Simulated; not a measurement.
## Two runs on Al₃GaN₄

System: Al₃GaN₄ (P1, 8 atoms in the cell).
Method of run A: DFT PBE, scalar-relativistic, plane waves, PAW, no spin polarisation.

The structure derives from a Materials Project entry. Text and figures count atoms from 1; the logs count them from 0 in places.

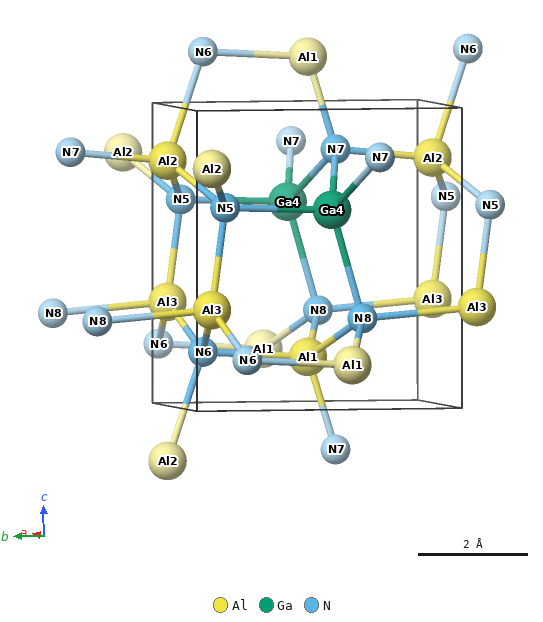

Figure 1. The input geometry (ball-and-stick view of the cell of the calculation, set on other vectors, seen at an oblique angle; neighbours outside the cell are drawn fainter; atoms are numbered from 1 in the order of the input).

Input, run A:
```yaml
crystal:
  lattice:
    - [5.0285583009, -0.0295727499, 0.0012211595]
    - [-0.018332479, 3.1585804919, 0.0074513769]
    - [-0.0020348278, 0.012921327, 5.5272620206]
  atoms:
    - { symbol: Al, position: [0.5060684007, 0.5233152942, 0.1614756402] }
    - { symbol: Al, position: [-0.0340224477, 0.4600180009, 0.8222673943] }
    - { symbol: Al, position: [0.0553402406, -0.0059444978, 0.3364978071] }
    - { symbol: Ga, position: [0.5168142729, 0.0429216575, 0.6641550583] }
    - { symbol: "N", position: [0.1063926298, 0.0018447507, 0.676590034] }
    - { symbol: "N", position: [0.1074951781, 0.5081590738, 0.1823651116] }
    - { symbol: "N", position: [0.5994661499, 0.4579402387, 0.8540902132] }
    - { symbol: "N", position: [0.6260445756, 0.011745482, 0.3025597413] }
basis:
  ecutwfc: 420
kpoints:
  mp_grid: { grid: [6, 8, 4] }
hamiltonian:
  xc: pbe
scf:
  occupations: { method: gaussian, width: 0.05 }
output:
  forces: true
  stress: true
  eigenvalues: true
```

Command:
```bash
dft run input.yaml --threads 2 --pin off --max-ram 5120MiB --backend cpu --events-out ev --progress --plain --runs-dir out
```

Hardware: 2 threads of Intel Xeon @ 2.70GHz, 189 GiB of memory available, shared host.

Output, shortened to warnings, some set-up lines, iterations and results (run A):
```
Basis set: ecut = 420 eV, 1715 PW (Γ), exchange–correlation on 72×48×80 points (8 copies of the dense FFT grid, shifted against one another)
Symmetry: 1 space group operations
k-points: 100 of 192 (time reversal used)
Initial density: superposition of atomic densities (neutral atoms: chi_scale 0, normalization atom), corrected by the library's trained network
[...]
SCF iter   1: F=—  HF=-6938.743187 eV  |F-HF|=—  |Δ(HF+E_count)|=         —  Δρ=1.80e-3  dr2=2.77e-3  ethr=1.77e-3  ⟨swp⟩=6.3  Hψ=14189  notcnv=0  defer=10
SCF iter   2: F=—  HF=-6938.743724 eV  |F-HF|=—  |Δ(HF+E_count)|=   5.38e-4  Δρ=1.00e-3  dr2=8.28e-4  ethr=6.59e-6  ⟨swp⟩=2.2  Hψ=5503  notcnv=0  defer=74
SCF iter   3: F=—  HF=-6938.743883 eV  |F-HF|=—  |Δ(HF+E_count)|=   1.59e-4  Δρ=3.45e-4  dr2=1.42e-4  ethr=1.97e-6  ⟨swp⟩=2.8  Hψ=4796  notcnv=0  defer=17
SCF iter   4: F=—  HF=-6938.743839 eV  |F-HF|=—  |Δ(HF+E_count)|=   4.40e-5  Δρ=1.11e-4  dr2=9.32e-6  ethr=3.39e-7  ⟨swp⟩=2.0  Hψ=4714  notcnv=0  defer=17
SCF iter   5: F=—  HF=-6938.743930 eV  |F-HF|=—  |Δ(HF+E_count)|=   9.05e-5  Δρ=4.89e-5  dr2=1.80e-6  ethr=2.22e-8  ⟨swp⟩=2.0  Hψ=4714  notcnv=0  defer=17
SCF iter   6: F=—  HF=-6938.743930 eV  |F-HF|=—  |Δ(HF+E_count)|=   3.06e-7  Δρ=1.73e-5  dr2=2.93e-7  ethr=4.29e-9  ⟨swp⟩=2.0  Hψ=4715  notcnv=0  defer=17
SCF iter   7: F=-6938.743930 eV  HF=-6938.743930 eV  |F-HF|=7.15e-9  |Δ(HF+E_count)|=   3.29e-8  Δρ=5.82e-6  dr2=2.47e-8  ethr=2.38e-10  ⟨swp⟩=7.6  Hψ=11392  notcnv=0
SCF 1 converged in 7 iterations: F = -6938.743930 eV  dr2 = 2.47e-8
SCF converged after 7 iterations
Free energy (F): -6938.743930 eV
Harris-Foulkes:  -6938.743930 eV  (|F-HF|=7.15e-9)
Internal energy: -6938.743930 eV  (E = F + TS)
E sigma→0 (E₀):  -6938.743930 eV
Fermi energy:    9.193134 eV
--- Per-component energies (eV) ---
  E_band       = 10.384269
  E_kinetic    = 723.292487
  E_local      = -3178.415129  (includes V_loc(G=0)·N_el)
  E_nonlocal   = 641.125697
  E_hartree    = 1393.789666
  E_xc         = -433.549643
  E_vxc        = -456.940396  (∫ρ·V_xc dr)
  E_paw        = -3905.258486  (= ΣΔE_a)
  E_vpaw       = -506.257859  (= ΣTr[D̂ρ^β])
  E_aug_tail   = 0.000226  (compensation charges beyond the density's cutoff)
  E_ewald      = -2179.728747
  E_smearing   = -0.000000  (= −TS)
  E_closure    = -0.000000  (closes the sum)
  Σ components = -6938.743930   (vs F -6938.743930, Δ=0.00e0)
--- Forces (eV/Å), atoms counted from 1 ---
  atom   1  Al    -1.00744964    -0.81480976     1.44578424
  atom   2  Al     2.15510174     2.00487560     1.86881388
  atom   3  Al    -2.46828587     0.95166667     0.32976675
  atom   4  Ga    -2.01811010    -3.90235901    -2.73065288
  atom   5  N     -0.03932976    -1.50481987    -0.54804558
  atom   6  N      1.53708861    -0.94246171    -1.94612494
  atom   7  N      1.81513438     3.69316150    -0.71911692
  atom   8  N      0.02592061     0.51478029     2.29958813
  max |Σ_I F_I| component: 7.00e-5 eV/Å
--- Stress (GPa, compression-positive) ---
        0.158664       2.162586       0.452381
        2.162592      12.550896       9.354072
        0.452399       9.354061       3.008843
  P = ⅓ Tr σ = 5.2395 GPa (52.395 kbar)
```

The input of run B differs as follows (lines with − go, lines with + come):
```diff
+  convergence: { dr2_threshold: 1.0e-11 }
```

Predict how the results change.

Both reach the same energy, so the change doesn't alter the result. The SCF takes 12 iterations against 7. On the same kind of shared host run B took about 1.5 times as long.

Output, shortened to warnings, some set-up lines, iterations and results (run B):
```
Basis set: ecut = 420 eV, 1715 PW (Γ), exchange–correlation on 72×48×80 points (8 copies of the dense FFT grid, shifted against one another)
Symmetry: 1 space group operations
k-points: 100 of 192 (time reversal used)
Initial density: superposition of atomic densities (neutral atoms: chi_scale 0, normalization atom), corrected by the library's trained network
[...]
SCF iter   1: F=—  HF=-6938.743187 eV  |F-HF|=—  |Δ(HF+E_count)|=         —  Δρ=1.80e-3  dr2=2.77e-3  ethr=1.77e-3  ⟨swp⟩=6.3  Hψ=14189  notcnv=0  defer=10
SCF iter   2: F=—  HF=-6938.743724 eV  |F-HF|=—  |Δ(HF+E_count)|=   5.38e-4  Δρ=1.00e-3  dr2=8.28e-4  ethr=6.59e-6  ⟨swp⟩=2.2  Hψ=5503  notcnv=0  defer=74
SCF iter   3: F=—  HF=-6938.743883 eV  |F-HF|=—  |Δ(HF+E_count)|=   1.59e-4  Δρ=3.45e-4  dr2=1.42e-4  ethr=1.97e-6  ⟨swp⟩=2.8  Hψ=4796  notcnv=0  defer=17
SCF iter   4: F=—  HF=-6938.743839 eV  |F-HF|=—  |Δ(HF+E_count)|=   4.40e-5  Δρ=1.11e-4  dr2=9.32e-6  ethr=3.39e-7  ⟨swp⟩=2.0  Hψ=4714  notcnv=0  defer=17
SCF iter   5: F=—  HF=-6938.743930 eV  |F-HF|=—  |Δ(HF+E_count)|=   9.07e-5  Δρ=4.89e-5  dr2=1.80e-6  ethr=2.22e-8  ⟨swp⟩=2.0  Hψ=4713  notcnv=0  defer=17
SCF iter   6: F=—  HF=-6938.743930 eV  |F-HF|=—  |Δ(HF+E_count)|=   5.84e-8  Δρ=1.73e-5  dr2=2.93e-7  ethr=4.29e-9  ⟨swp⟩=2.0  Hψ=4715  notcnv=0  defer=17
SCF iter   7: F=—  HF=-6938.743930 eV  |F-HF|=—  |Δ(HF+E_count)|=   3.28e-8  Δρ=5.83e-6  dr2=2.47e-8  ethr=6.98e-10  ⟨swp⟩=2.7  Hψ=4375  notcnv=0  defer=17
SCF iter   8: F=—  HF=-6938.743930 eV  |F-HF|=—  |Δ(HF+E_count)|=   1.37e-8  Δρ=3.39e-6  dr2=1.05e-8  ethr=5.88e-11  ⟨swp⟩=2.0  Hψ=4584  notcnv=0  defer=17
SCF iter   9: F=—  HF=-6938.743930 eV  |F-HF|=—  |Δ(HF+E_count)|=   1.59e-9  Δρ=6.16e-7  dr2=2.77e-10  ethr=2.51e-11  ⟨swp⟩=2.1  Hψ=3796  notcnv=0  defer=17
SCF iter  10: F=—  HF=-6938.743930 eV  |F-HF|=—  |Δ(HF+E_count)|=  1.71e-10  Δρ=2.14e-7  dr2=3.60e-11  ethr=1.00e-12  ⟨swp⟩=2.2  Hψ=4134  notcnv=0  defer=17
SCF iter  11: F=—  HF=-6938.743930 eV  |F-HF|=—  |Δ(HF+E_count)|=  5.46e-12  Δρ=1.31e-7  dr2=1.39e-11  ethr=1.00e-12  ⟨swp⟩=8.4  Hψ=13135  notcnv=0
SCF iter  12: F=-6938.743930 eV  HF=-6938.743930 eV  |F-HF|=0.00e0  |Δ(HF+E_count)|=  1.82e-12  Δρ=2.67e-8  dr2=4.59e-13  ethr=1.00e-12  ⟨swp⟩=5.0  Hψ=10372  notcnv=0
SCF 1 converged in 12 iterations: F = -6938.743930 eV  dr2 = 4.59e-13
SCF converged after 12 iterations
Free energy (F): -6938.743930 eV
Harris-Foulkes:  -6938.743930 eV  (|F-HF|=0.00e0)
Internal energy: -6938.743930 eV  (E = F + TS)
E sigma→0 (E₀):  -6938.743930 eV
Fermi energy:    9.193136 eV
--- Per-component energies (eV) ---
  E_band       = 10.383968
  E_kinetic    = 723.292400
  E_local      = -3178.415442  (includes V_loc(G=0)·N_el)
  E_nonlocal   = 641.126192
  E_hartree    = 1393.789956
  E_xc         = -433.549600
  E_vxc        = -456.940338  (∫ρ·V_xc dr)
  E_paw        = -3905.258915  (= ΣΔE_a)
  E_vpaw       = -506.258994  (= ΣTr[D̂ρ^β])
  E_aug_tail   = 0.000226  (compensation charges beyond the density's cutoff)
  E_ewald      = -2179.728747
  E_smearing   = -0.000000  (= −TS)
  E_closure    = 0.000000  (closes the sum)
  Σ components = -6938.743930   (vs F -6938.743930, Δ=0.00e0)
--- Forces (eV/Å), atoms counted from 1 ---
  atom   1  Al    -1.00742064    -0.81480854     1.44580334
  atom   2  Al     2.15509703     2.00490017     1.86885029
  atom   3  Al    -2.46830618     0.95166537     0.32973706
  atom   4  Ga    -2.01814934    -3.90242197    -2.73068418
  atom   5  N     -0.03929459    -1.50484000    -0.54803003
  atom   6  N      1.53706581    -0.94246359    -1.94615570
  atom   7  N      1.81510475     3.69318335    -0.71913535
  atom   8  N      0.02591838     0.51478693     2.29960950
  max |Σ_I F_I| component: 1.52e-5 eV/Å
--- Stress (GPa, compression-positive) ---
        0.158589       2.162569       0.452363
        2.162577      12.550777       9.354102
        0.452379       9.354090       3.008690
  P = ⅓ Tr σ = 5.2394 GPa (52.394 kbar)
```

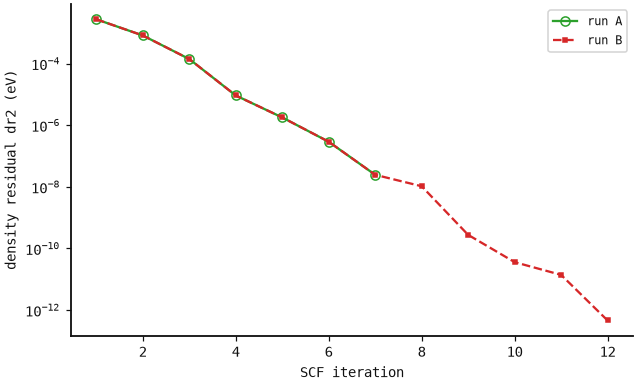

Figure 2. Convergence of the two runs: density residual dr2 against the SCF iteration. Run A takes 7 iterations in all, and run B takes 12.

The two runs side by side:

```tsv
quantity	run A	run B
outcome	converged	converged
free energy per atom (eV)	−867.3430	−867.3430
gap on the mesh (eV)	2.32	2.32
pressure (GPa)	5.24	5.24
largest force (eV/Å)	5.173	5.173
SCF iterations	7	12
irreducible k-points	100	100
plane waves at Γ	1715	1715
wall time (shared host)	14 s	21 s
```
